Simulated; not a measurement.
# SiRh: which structure is lowest

Aim: relax 2 candidate structures of SiRh by the same steps and rank them by energy.

Computed with an electronic-structure code (DFT PBE, scalar-relativistic, plane waves, PAW, unless a step's input says otherwise).

### 1 The system as given

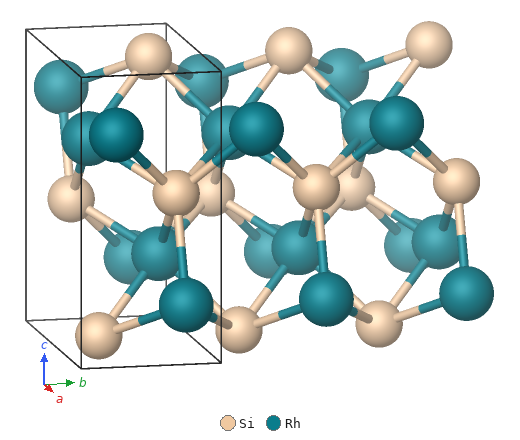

The starting structure, seen slightly off an axis (silicon light orange, rhodium blue). 1×3×1 cells are drawn.

Structure file:

```
CELL_PARAMETERS angstrom
5.54853 0.00000 0.00000
0.00000 3.08801 0.00000
0.00000 0.00000 6.38820
ATOMIC_POSITIONS crystal
Si 0.18388 0.25000 0.44357
Si 0.81612 0.75000 0.55643
Si 0.68388 0.25000 0.05643
Si 0.31612 0.75000 0.94357
Rh 0.00210 0.25000 0.79725
Rh 0.99790 0.75000 0.20275
Rh 0.50210 0.25000 0.70275
Rh 0.49790 0.75000 0.29725
```

This is candidate A: structure listed in a database for this formula (Pnma, No. 62).

### 2 Probe: one point at the start (candidate A)

input.yaml reads:

```yaml
crystal:
  lattice:
    - [5.54852767, 0.0, 0.0]
    - [0.0, 3.08801144, 0.0]
    - [0.0, 0.0, 6.38820398]
  atoms:
    - { symbol: Si, position: [0.18388494, 0.25, 0.44357005] }
    - { symbol: Si, position: [0.81611506, 0.75, 0.55642995] }
    - { symbol: Si, position: [0.68388494, 0.25, 0.05642995] }
    - { symbol: Si, position: [0.31611506, 0.75, 0.94357005] }
    - { symbol: Rh, position: [0.00210364, 0.25, 0.79724905] }
    - { symbol: Rh, position: [0.99789636, 0.75, 0.20275095] }
    - { symbol: Rh, position: [0.50210364, 0.25, 0.70275095] }
    - { symbol: Rh, position: [0.49789636, 0.75, 0.29724905] }
basis:
  ecutwfc: 420
kpoints:
  mp_grid: { grid: [4, 6, 4] }
hamiltonian:
  xc: pbe
scf:
  occupations: { method: gaussian, width: 0.1 }
  lower_state_search: "off"
output:
  forces: true
  stress: true
  eigenvalues: true
```

Command:

```sh
> dft run input.yaml --threads 1 --pin off --max-ram 2560MiB --backend cpu --events-out ev --progress --plain --runs-dir out
```

Output (excerpt; [...] marks lines left out):

```text
Warning: RAYON_NUM_THREADS=1 ignored (pool sized by the plan → 1); use --threads N
[...]
Pseudopotentials: kind: paw
Pseudopotential: Si, paw, valence charge 4, recommended cutoff 420 eV (normal), Si.paw
Pseudopotential: Rh, paw, valence charge 17, recommended cutoff 420 eV (normal), Rh.paw
Functional definition: PBE
[...]
Crystal: 8 atoms, lattice volume = 109.455 Å³
Basis set: ecut = 420 eV, 2121 PW (Γ), exchange–correlation on 80×48×90 points (8 copies of the dense FFT grid, shifted against one another)
Bands: 51, of which v1, the nominal top of the filled ones, is band 42 counted from 1 (41 counted from 0)
Symmetry: 8 space group operations
Space group: Pnma (ITA 62), of the structure as read, at distance tolerance 4.8e-5 Å
[...]
Entropy (-TS):   -0.018950 eV (-2.369 meV/atom)
Fermi energy:    16.620481 eV
[...]
--- Forces (eV/Å), atoms counted from 1 ---
  atom   1  Si     0.04510686     0.00000000     0.03124407
  atom   2  Si    -0.04510686     0.00000000    -0.03124407
  atom   3  Si     0.04510686     0.00000000    -0.03124407
  atom   4  Si    -0.04510686     0.00000000     0.03124407
  atom   5  Rh     0.03356548     0.00000000     0.10698515
  atom   6  Rh    -0.03356548     0.00000000    -0.10698515
  atom   7  Rh     0.03356548     0.00000000    -0.10698515
  atom   8  Rh    -0.03356548     0.00000000     0.10698515
[...]
--- Stress (GPa, compression-positive) ---
        4.473553       0.000000       0.000000
        0.000000       2.736375       0.000000
        0.000000       0.000000       4.086837
  P = ⅓ Tr σ = 3.7656 GPa (37.656 kbar)
--- Band table (eV; the first three rows and the last of 36) ---
[...]
```

It took 8.5 s on 1 thread of Arm Neoverse V2, shared host; peak memory 0.43 GiB.

From the probe: pressure 3.8 GPa, largest force 0.11 eV/Å, gap on this mesh none (metal). The gap decides the next run's mesh: 8×12×6 points.

### 3 Relaxing cell and atoms (candidate A)

Edit input.yaml of step 2 so:

```diff
@@ -17,3 +17,3 @@
 kpoints:
-  mp_grid: { grid: [4, 6, 4] }
+  mp_grid: { grid: [8, 12, 6] }
 hamiltonian:
@@ -22,3 +22,2 @@
   occupations: { method: gaussian, width: 0.1 }
-  lower_state_search: "off"
 output:
@@ -27 +26,6 @@
   eigenvalues: true
+relax:
+  adjacent_minimum: "off"
+  f_tol: 0.01
+  max_steps: 80
+  cell: { stress_tol: 0.05 }
```

Command:

```sh
> dft run input.yaml --threads 1 --pin off --max-ram 2560MiB --backend cpu --events-out ev --progress --plain --runs-dir out
```

Output:

```text
Warning: RAYON_NUM_THREADS=1 ignored (pool sized by the plan → 1); use --threads N
Engine: dft, aarch64-unknown-linux-gnu
Pseudopotentials: kind: paw
Pseudopotential: Si, paw, valence charge 4, recommended cutoff 420 eV (normal), Si.paw
Pseudopotential: Rh, paw, valence charge 17, recommended cutoff 420 eV (normal), Rh.paw
Functional definition: PBE
  parameter kappa = 0.804
  parameter beta = 0.06672455060314922
  exchange = pbe_x(kappa = kappa, mu = beta*pi^2/3)
  correlation = pbe_c(beta = beta)
Crystal: 8 atoms, lattice volume = 109.455 Å³
Basis set: ecut = 420 eV, 2121 PW (Γ), exchange–correlation on 80×48×90 points (8 copies of the dense FFT grid, shifted against one another)
Bands: 51, of which v1, the nominal top of the filled ones, is band 42 counted from 1 (41 counted from 0)
Symmetry: 8 space group operations
Space group: Pnma (ITA 62), of the structure as read, at distance tolerance 4.8e-5 Å
k-points: 140 of 576
Non-local potential: Si, projectors of the file, l = 0: 2, l = 1: 2, l = 2: 2
Non-local potential: Rh, projectors of the file, l = 0: 3, l = 1: 2, l = 2: 2, l = 3: 1
PAW form: soft (Blöchl's): semilocal exchange-correlation on the pseudo side does not see the compensation charge
PAW one-centre angular grid: Si, 110 points (default); XC on 64 Gauss nodes
PAW one-centre angular grid: Rh, 590 points (default); XC on 64 Gauss nodes
Initial density: superposition of atomic densities (neutral atoms: chi_scale 0, normalization atom), corrected by the library's trained network
Initial wavefunctions: pseudopotential atomic-orbital guess
Functional: x = pbe(κ = 0.804, μ = 0.2195149727645171), c = pbe(β = 0.06672455060314922)
SCF iter   1: F=—  HF=-28161.307883 eV  |F-HF|=—  |Δ(HF+E_count)|=         —  Δρ=5.47e-3  dr2=9.58e-3  ethr=1.77e-3  ⟨swp⟩=6.9  Hψ=27963  notcnv=0  defer=24
preconditioner: auto → Kerker (q_TF=auto, 2.611 Å⁻¹)  [metal: Δε(μ)=0.011 eV  Ē_g=7.391 eV  σ=0.100 eV  W_gap=0.06  n_scr=38 (ndim 8)  ℏωp=25.6 eV  f_vac=0.000  D(μ)=2.84/eV (n_scr^D=12)]
SCF iter   2: F=—  HF=-28161.309455 eV  |F-HF|=—  |Δ(HF+E_count)|=   1.57e-3  Δρ=2.92e-3  dr2=3.68e-3  ethr=1.14e-5  ⟨swp⟩=2.5  Hψ=12954  notcnv=0  defer=31
SCF iter   3: F=—  HF=-28161.309562 eV  |F-HF|=—  |Δ(HF+E_count)|=   1.07e-4  Δρ=4.70e-4  dr2=1.98e-4  ethr=4.38e-6  ⟨swp⟩=2.1  Hψ=10349  notcnv=0  defer=31
SCF iter   4: F=—  HF=-28161.309533 eV  |F-HF|=—  |Δ(HF+E_count)|=   2.83e-5  Δρ=1.47e-4  dr2=1.93e-5  ethr=2.36e-7  ⟨swp⟩=2.7  Hψ=11818  notcnv=0  defer=31
SCF iter   5: F=—  HF=-28161.309546 eV  |F-HF|=—  |Δ(HF+E_count)|=   1.30e-5  Δρ=3.12e-5  dr2=8.62e-7  ethr=2.30e-8  ⟨swp⟩=2.0  Hψ=10323  notcnv=0  defer=31
SCF iter   6: F=-28161.309546 eV  HF=-28161.309546 eV  |F-HF|=3.43e-9  |Δ(HF+E_count)|=   7.42e-8  Δρ=7.02e-6  dr2=4.92e-8  ethr=1.19e-10  ⟨swp⟩=9.3  Hψ=29550  notcnv=0
SCF 1 converged in 6 iterations: F = -28161.309546 eV  dr2 = 4.92e-8
relax step   1: F+E_penalty+E_count = -28161.30954624 eV  Δ(F+E_penalty+E_count) = +0.000e0 eV  max|allowed force component| = 9.220e-2 eV/Å  Δτ_max = 0.0000 Å  P = +3.708 GPa  Ω = 109.455 Å³  (6 SCF iters, dr2 threshold 1.00e-7 eV, accepted)
Crystal: 8 atoms, lattice volume = 111.492 Å³
Basis set: ecut = 420 eV, 2161 PW (Γ), exchange–correlation on 80×48×90 points (8 copies of the dense FFT grid, shifted against one another)
Initial density: handed on by an earlier stage of this run
Initial wavefunctions: those handed on with the density
iter 1 solved again at ethr=1.57e-5 eV; its pass at ethr=3.10e-3 eV (dr2=1.32e-2 eV) is discarded
SCF iter   1: F=—  HF=-28161.332738 eV  |F-HF|=—  |Δ(HF+E_count)|=         —  Δρ=2.94e-3  dr2=1.48e-2  ethr=1.57e-5  ⟨swp⟩=1.0  Hψ=30646  notcnv=0
preconditioner: auto → Kerker (q_TF=auto, 2.603 Å⁻¹)  [metal: Δε(μ)=0.020 eV  Ē_g=7.257 eV  σ=0.100 eV  W_gap=0.11  n_scr=38 (ndim 8)  ℏωp=25.4 eV  f_vac=0.000  D(μ)=2.90/eV (n_scr^D=12)]
SCF iter   2: F=—  HF=-28161.330570 eV  |F-HF|=—  |Δ(HF+E_count)|=   2.17e-3  Δρ=1.37e-3  dr2=3.53e-3  ethr=1.57e-5  ⟨swp⟩=1.0  Hψ=7140  notcnv=0
SCF iter   3: F=—  HF=-28161.329981 eV  |F-HF|=—  |Δ(HF+E_count)|=   5.89e-4  Δρ=2.75e-4  dr2=9.02e-5  ethr=4.20e-6  ⟨swp⟩=2.0  Hψ=9143  notcnv=0
SCF iter   4: F=—  HF=-28161.329990 eV  |F-HF|=—  |Δ(HF+E_count)|=   9.52e-6  Δρ=4.96e-5  dr2=4.19e-6  ethr=1.07e-7  ⟨swp⟩=2.3  Hψ=10972  notcnv=0
iter 5 did not close the SCF: its close was put off for the readings that it lacked (scf_convergence_deferred on its scf_iter line)
SCF iter   5: F=-28161.329990 eV  HF=-28161.329990 eV  |F-HF|=9.60e-8  |Δ(HF+E_count)|=   6.02e-7  Δρ=1.45e-5  dr2=2.25e-7  ethr=4.99e-9  ⟨swp⟩=2.3  Hψ=11498  notcnv=0
SCF iter   6: F=-28161.329990 eV  HF=-28161.329990 eV  |F-HF|=9.53e-10  |Δ(HF+E_count)|=   4.23e-8  Δρ=4.95e-6  dr2=1.37e-8  ethr=2.67e-10  ⟨swp⟩=2.7  Hψ=25759  notcnv=0
SCF 2 converged in 6 iterations: F = -28161.329990 eV  dr2 = 1.37e-8
relax step   2: F+E_penalty+E_count = -28161.32998981 eV  Δ(F+E_penalty+E_count) = -2.044e-2 eV  max|allowed force component| = 3.742e-2 eV/Å  Δτ_max = 0.0023 Å  P = -0.250 GPa  Ω = 111.492 Å³  energy of the carried Pulay correction = -1.030e-3 eV  (6 SCF iters, dr2 threshold 8.00e-7 eV, accepted)
Crystal: 8 atoms, lattice volume = 111.350 Å³
iter 1 solved again at ethr=7.40e-8 eV; its pass at ethr=3.10e-3 eV (dr2=6.22e-5 eV) is discarded
SCF iter   1: F=—  HF=-28161.330422 eV  |F-HF|=—  |Δ(HF+E_count)|=         —  Δρ=3.64e-4  dr2=6.68e-5  ethr=7.40e-8  ⟨swp⟩=2.0  Hψ=29646  notcnv=0
preconditioner: auto → Kerker (q_TF=auto, 2.603 Å⁻¹)  [metal: Δε(μ)=0.023 eV  Ē_g=7.259 eV  σ=0.100 eV  W_gap=0.13  n_scr=38 (ndim 8)  ℏωp=25.4 eV  f_vac=0.000  D(μ)=2.92/eV (n_scr^D=12)]
SCF iter   2: F=—  HF=-28161.330427 eV  |F-HF|=—  |Δ(HF+E_count)|=   5.14e-6  Δρ=1.96e-4  dr2=2.30e-5  ethr=7.40e-8  ⟨swp⟩=1.0  Hψ=7140  notcnv=0
SCF iter   3: F=—  HF=-28161.330421 eV  |F-HF|=—  |Δ(HF+E_count)|=   5.57e-6  Δρ=2.15e-5  dr2=7.71e-7  ethr=2.74e-8  ⟨swp⟩=2.2  Hψ=10417  notcnv=0
iter 4 did not close the SCF: its close was put off for the readings that it lacked (scf_convergence_deferred on its scf_iter line)
SCF iter   4: F=-28161.330421 eV  HF=-28161.330421 eV  |F-HF|=1.44e-8  |Δ(HF+E_count)|=   1.88e-7  Δρ=5.86e-6  dr2=3.55e-8  ethr=9.18e-10  ⟨swp⟩=2.0  Hψ=10532  notcnv=0
iter 5 did not close the SCF: its close was put off for the readings that it lacked (scf_convergence_deferred on its scf_iter line)
SCF iter   5: F=-28161.330421 eV  HF=-28161.330421 eV  |F-HF|=6.15e-10  |Δ(HF+E_count)|=   1.85e-9  Δρ=1.54e-6  dr2=2.39e-9  ethr=4.23e-11  ⟨swp⟩=2.0  Hψ=10201  notcnv=0
SCF iter   6: F=-28161.330421 eV  HF=-28161.330421 eV  |F-HF|=1.09e-10  |Δ(HF+E_count)|=  1.82e-10  Δρ=6.55e-7  dr2=2.72e-10  ethr=2.85e-12  ⟨swp⟩=1.0  Hψ=19669  notcnv=0
SCF 3 converged in 6 iterations: F = -28161.330421 eV  dr2 = 2.72e-10
relax step   3: F+E_penalty+E_count = -28161.33042101 eV  Δ(F+E_penalty+E_count) = -4.312e-4 eV  max|allowed force component| = 2.478e-2 eV/Å  Δτ_max = 0.0018 Å  P = -0.011 GPa  Ω = 111.350 Å³  energy of the carried Pulay correction = -9.587e-4 eV  (6 SCF iters, dr2 threshold 3.99e-7 eV, accepted)
Crystal: 8 atoms, lattice volume = 111.335 Å³
iter 1 solved again at ethr=2.52e-7 eV; its pass at ethr=3.10e-3 eV (dr2=2.12e-4 eV) is discarded
SCF iter   1: F=—  HF=-28161.330593 eV  |F-HF|=—  |Δ(HF+E_count)|=         —  Δρ=6.23e-4  dr2=2.43e-4  ethr=2.52e-7  ⟨swp⟩=2.6  Hψ=29052  notcnv=0
preconditioner: auto → Kerker (q_TF=auto, 2.603 Å⁻¹)  [metal: Δε(μ)=0.020 eV  Ē_g=7.259 eV  σ=0.100 eV  W_gap=0.11  n_scr=38 (ndim 8)  ℏωp=25.4 eV  f_vac=0.000  D(μ)=2.91/eV (n_scr^D=12)]
SCF iter   2: F=—  HF=-28161.330566 eV  |F-HF|=—  |Δ(HF+E_count)|=   2.72e-5  Δρ=3.37e-4  dr2=8.33e-5  ethr=2.52e-7  ⟨swp⟩=1.0  Hψ=7140  notcnv=0
SCF iter   3: F=—  HF=-28161.330561 eV  |F-HF|=—  |Δ(HF+E_count)|=   5.01e-6  Δρ=4.50e-5  dr2=1.74e-6  ethr=9.92e-8  ⟨swp⟩=2.0  Hψ=10300  notcnv=0
SCF iter   4: F=—  HF=-28161.330558 eV  |F-HF|=—  |Δ(HF+E_count)|=   3.01e-6  Δρ=1.04e-5  dr2=4.09e-8  ethr=2.07e-9  ⟨swp⟩=2.0  Hψ=10442  notcnv=0
iter 5 did not close the SCF: its close was put off for the readings that it lacked (scf_convergence_deferred on its scf_iter line)
SCF iter   5: F=-28161.330558 eV  HF=-28161.330558 eV  |F-HF|=4.55e-9  |Δ(HF+E_count)|=   1.20e-8  Δρ=3.31e-6  dr2=9.97e-9  ethr=4.87e-11  ⟨swp⟩=2.6  Hψ=12371  notcnv=0
SCF iter   6: F=-28161.330558 eV  HF=-28161.330558 eV  |F-HF|=8.37e-11  |Δ(HF+E_count)|=   1.01e-9  Δρ=1.38e-6  dr2=7.29e-10  ethr=1.19e-11  ⟨swp⟩=2.0  Hψ=22250  notcnv=0
SCF 4 converged in 6 iterations: F = -28161.330558 eV  dr2 = 7.29e-10
relax step   4: F+E_penalty+E_count = -28161.33055796 eV  Δ(F+E_penalty+E_count) = -1.369e-4 eV  max|allowed force component| = 7.099e-3 eV/Å  Δτ_max = 0.0028 Å  P = -0.002 GPa  Ω = 111.335 Å³  energy of the carried Pulay correction = -9.509e-4 eV  (6 SCF iters, dr2 threshold 3.84e-8 eV, accepted)
Initial wavefunctions: pseudopotential atomic-orbital guess (no wavefunctions were taken with the density)
iter 1 solved again at ethr=3.06e-7 eV; its pass at ethr=3.10e-3 eV (dr2=2.57e-4 eV) is discarded
SCF iter   1: F=—  HF=-28161.331361 eV  |F-HF|=—  |Δ(HF+E_count)|=         —  Δρ=2.16e-4  dr2=1.31e-6  ethr=3.06e-7  ⟨swp⟩=3.0  Hψ=44803  notcnv=0
SCF iter   2: F=—  HF=-28161.331484 eV  |F-HF|=—  |Δ(HF+E_count)|=   1.23e-4  Δρ=1.10e-4  dr2=3.26e-7  ethr=1.56e-9  ⟨swp⟩=2.4  Hψ=11743  notcnv=0
SCF iter   3: F=—  HF=-28161.331523 eV  |F-HF|=—  |Δ(HF+E_count)|=   3.86e-5  Δρ=2.60e-6  dr2=5.34e-10  ethr=3.88e-10  ⟨swp⟩=1.1  Hψ=7306  notcnv=0
iter 4 did not close the SCF: its close was put off for the readings that it lacked (scf_convergence_deferred on its scf_iter line)
SCF iter   4: F=-28161.331523 eV  HF=-28161.331523 eV  |F-HF|=0.00e0  |Δ(HF+E_count)|=   1.92e-8  Δρ=2.98e-7  dr2=3.90e-11  ethr=1.00e-12  ⟨swp⟩=2.0  Hψ=12951  notcnv=0
iter 5 did not close the SCF: its close was put off for the readings that it lacked (scf_convergence_deferred on its scf_iter line)
SCF iter   5: F=-28161.331523 eV  HF=-28161.331523 eV  |F-HF|=1.46e-11  |Δ(HF+E_count)|=  1.46e-11  Δρ=6.41e-8  dr2=2.47e-12  ethr=1.00e-12  ⟨swp⟩=1.0  Hψ=7140  notcnv=0
iter 6 did not close the SCF: its close was put off for the readings that it lacked (scf_convergence_deferred on its scf_iter line)
SCF iter   6: F=-28161.331523 eV  HF=-28161.331523 eV  |F-HF|=7.28e-12  |Δ(HF+E_count)|=  7.28e-12  Δρ=1.82e-8  dr2=2.41e-13  ethr=1.00e-12  ⟨swp⟩=1.0  Hψ=7140  notcnv=0
iter 7 did not close the SCF: its close was put off for the readings that it lacked (scf_convergence_deferred on its scf_iter line)
SCF iter   7: F=-28161.331523 eV  HF=-28161.331523 eV  |F-HF|=7.28e-12  |Δ(HF+E_count)|=    0.00e0  Δρ=6.31e-9  dr2=6.28e-14  ethr=1.00e-12  ⟨swp⟩=1.0  Hψ=7140  notcnv=0
SCF iter   8: F=-28161.331523 eV  HF=-28161.331523 eV  |F-HF|=7.28e-12  |Δ(HF+E_count)|=    0.00e0  Δρ=2.93e-9  dr2=3.78e-15  ethr=1.00e-12  ⟨swp⟩=1.3  Hψ=15157  notcnv=0
SCF 5 converged in 8 iterations: F = -28161.331523 eV  dr2 = 3.78e-15
relax step   5: F+E_penalty+E_count = -28161.33152262 eV  Δ(F+E_penalty+E_count) = -9.647e-4 eV  max|allowed force component| = 7.049e-3 eV/Å  Δτ_max = 0.0000 Å  P = -0.002 GPa  Ω = 111.335 Å³  stress off target by 3.38e-2 GPa  SCF on the basis re-selected at this cell (its energy is not comparable with the rows above)  (8 SCF iters)
basis re-selected at this cell: Δ(F+E_penalty+E_count) = -9.647e-4 eV, ΔP = -0.000 GPa vs the last step (what re-selecting the basis moved, of the pressure what is left beyond the Pulay correction that the steps carried, after the strain that the cell walked since its last selection, with what the two solves' SCF thresholds leave and, on support functions, any second-order correction that the steps lacked; it is no measure of the basis error at this ecutwfc). This SCF's stress stands 3.38e-2 GPa from its target on what of the cell is left free (relax.cell.stress_tol is 5.00e-2 GPa) and its largest allowed force component is 7.05e-3 eV/Å (relax.f_tol is 1.00e-2 eV/Å): within both
SCF converged after 8 iterations
Free energy (F): -28161.331523 eV
Harris-Foulkes:  -28161.331523 eV  (|F-HF|=7.28e-12)
Internal energy: -28161.316989 eV  (E = F + TS)
E sigma→0 (E₀):  -28161.324256 eV
Entropy (-TS):   -0.014533 eV (-1.817 meV/atom)
Fermi energy:    16.293086 eV
--- Per-component energies (eV) ---
  E_band       = -587.920737
  E_kinetic    = 2474.637569
  E_local      = -8824.137301  (includes V_loc(G=0)·N_el)
  E_nonlocal   = 1515.458357
  E_hartree    = 3327.838329
  E_xc         = -1117.185956
  E_vxc        = -1313.330470  (∫ρ·V_xc dr)
  E_paw        = -16399.383676  (= ΣΔE_a)
  E_vpaw       = -1096.229068  (= ΣTr[D̂ρ^β])
  E_aug_tail   = 0.003516  (compensation charges beyond the density's cutoff)
  E_ewald      = -9138.547828
  E_smearing   = -0.014533  (= −TS)
  E_closure    = 0.000000  (closes the sum)
  Σ components = -28161.331523   (vs F -28161.331523, Δ=0.00e0)
--- Forces (eV/Å), atoms counted from 1 ---
  atom   1  Si    -0.00704912     0.00000000    -0.00352611
  atom   2  Si     0.00704912     0.00000000     0.00352611
  atom   3  Si    -0.00704912     0.00000000     0.00352611
  atom   4  Si     0.00704912     0.00000000    -0.00352611
  atom   5  Rh    -0.00630376     0.00000000     0.00405871
  atom   6  Rh     0.00630376     0.00000000    -0.00405871
  atom   7  Rh    -0.00630376     0.00000000    -0.00405871
  atom   8  Rh     0.00630376     0.00000000     0.00405871
  max |Σ_I F_I| component: 1.73e-18 eV/Å
--- Stress (GPa, compression-positive) ---
        0.033780       0.000000       0.000000
        0.000000      -0.028832       0.000000
        0.000000       0.000000      -0.010895
  P = ⅓ Tr σ = -0.0020 GPa (-0.020 kbar)
--- Band table (eV; the first three rows and the last of 140) ---
  k-point 0: bands = ["-62.3275", "-62.3195", "-62.3094", "-62.3017", "-30.4262", "-30.4174", "-30.3198", "-30.3188", "-30.2501", "-30.2368", "-30.1908", "-30.1885", "-30.1299", "-30.1092", "-30.1072", "-30.0865", "4.2992", "6.3366", "7.7225", "8.8938", "9.7390", "10.2950", "11.4567", "11.7368", "11.8690", "11.9226", "12.5348", "12.6736", "12.6884", "12.7520", "13.2708", "13.4607", "13.5404", "13.5628", "13.7600", "13.8389", "14.1686", "14.5602", "14.7730", "15.0872", "15.2285", "15.7147", "16.5061", "18.2773", "18.4514", "18.9553", "21.0804", "21.2940", "21.7842", "22.0350", "22.1793"]
  k-point 1: bands = ["-62.3271", "-62.3204", "-62.3086", "-62.3021", "-30.4255", "-30.4179", "-30.3193", "-30.3184", "-30.2496", "-30.2381", "-30.1907", "-30.1888", "-30.1291", "-30.1138", "-30.1026", "-30.0872", "4.3971", "6.1242", "7.8337", "8.8143", "9.6091", "10.7011", "11.2749", "11.6816", "11.8812", "11.9442", "12.5423", "12.5816", "12.6399", "12.7661", "13.2651", "13.4733", "13.5133", "13.5327", "13.7361", "14.2389", "14.2817", "14.5206", "14.6215", "15.0677", "15.2134", "15.5089", "16.5823", "18.3579", "18.5470", "19.1415", "20.7110", "21.4599", "21.4701", "21.7997", "22.5070"]
  k-point 2: bands = ["-62.3260", "-62.3223", "-62.3068", "-62.3032", "-30.4238", "-30.4193", "-30.3180", "-30.3175", "-30.2480", "-30.2415", "-30.1906", "-30.1896", "-30.1269", "-30.1189", "-30.0975", "-30.0895", "4.6815", "5.6450", "8.0759", "8.6116", "9.6787", "10.6798", "11.3106", "11.6825", "11.9128", "11.9585", "12.5487", "12.6499", "12.6921", "12.7925", "12.9808", "13.2947", "13.6412", "13.7038", "13.9341", "14.3307", "14.3775", "14.4447", "14.6886", "15.0114", "15.0672", "15.1714", "16.8312", "17.9011", "19.2110", "19.6086", "20.6467", "20.8375", "21.1625", "21.7983", "23.0638"]
  k-point 139: bands = ["-62.3091", "-62.3091", "-62.3091", "-62.3091", "-30.3281", "-30.3281", "-30.3281", "-30.3281", "-30.2536", "-30.2536", "-30.2536", "-30.2536", "-30.1853", "-30.1853", "-30.1853", "-30.1853", "8.0871", "8.0871", "8.0871", "8.0871", "10.4112", "10.4112", "10.4112", "10.4112", "12.1213", "12.1213", "12.1213", "12.1213", "12.8787", "12.8787", "12.8787", "12.8787", "14.0615", "14.0615", "14.0615", "14.0615", "14.5094", "14.5094", "14.5094", "14.5094", "16.2466", "16.2466", "16.2466", "16.2466", "19.6098", "19.6098", "19.6098", "19.6098", "20.9504", "20.9504", "20.9504"]
--- Relaxed structure (4 steps of the walk, 4 accepted, 1 SCFs on fresh bases) ---
  F+E_penalty+E_count = -28161.33152262 eV   max|allowed force component| = 7.049e-3 eV/Å   (the final SCF, on the basis selected at the relaxed cell)
  cell:  # Å, volume = 111.3346 Å³
    - [5.582952867713028, 0.0, 0.0]
    - [0.0, 3.1062893794004, 0.0]
    - [0.0, 0.0, 6.4198429999442554]
  atoms:
    - { symbol: Si, position: [0.18478270558801022, 0.25, 0.44349789596800815] }
    - { symbol: Si, position: [0.81521729441199, 0.7500000000000002, 0.5565021040319919] }
    - { symbol: Si, position: [0.6847827055880102, 0.25, 0.05650210403199194] }
    - { symbol: Si, position: [0.3152172944119898, 0.7500000000000002, 0.9434978959680083] }
    - { symbol: Rh, position: [0.0026722885256793573, 0.25, 0.7973723415144253] }
    - { symbol: Rh, position: [0.9973277114743208, 0.7500000000000002, 0.20262765848557485] }
    - { symbol: Rh, position: [0.5026722885256792, 0.25, 0.702627658485575] }
    - { symbol: Rh, position: [0.49732771147432064, 0.7500000000000002, 0.29737234151442526] }
```

It took 3.1 min on 1 thread of Arm Neoverse V2, shared host; peak memory 0.76 GiB.

Step by step:

| step | energy from step 1 (eV/cell) | largest force component (eV/Å) | pressure (GPa) | volume (Å³) |
| --- | --- | --- | --- | --- |
| 1 | 0.0000 | 0.0922 | 3.71 | 109.45 |
| 2 | -0.0204 | 0.0374 | -0.25 | 111.49 |
| 3 | -0.0209 | 0.0248 | -0.01 | 111.35 |
| 4 | -0.0210 | 0.0071 | 0.00 | 111.33 |
| 5 | -0.0220 | 0.0070 | 0.00 | 111.33 |

Step 1 is the start. Step 5 repeats the geometry before it on a plane-wave basis chosen anew for that cell, so its energy need not be comparable with the rows above.

|  | before | after | change |
| --- | --- | --- | --- |
| a (Å) | 5.549 | 5.583 | +0.6 % |
| b (Å) | 3.088 | 3.106 | +0.6 % |
| c (Å) | 6.388 | 6.420 | +0.5 % |
| volume (Å³/atom) | 13.68 | 13.92 | +1.7 % |
| shortest distance (Å) | 2.412 | 2.429 | +0.7 % |
| space group (0.01 Å) | Pnma | Pnma | same |

Forces and stress were held to the start's 8 operations: a distortion of lower symmetry was not tested.

(Part 1 of 4 ends here.)
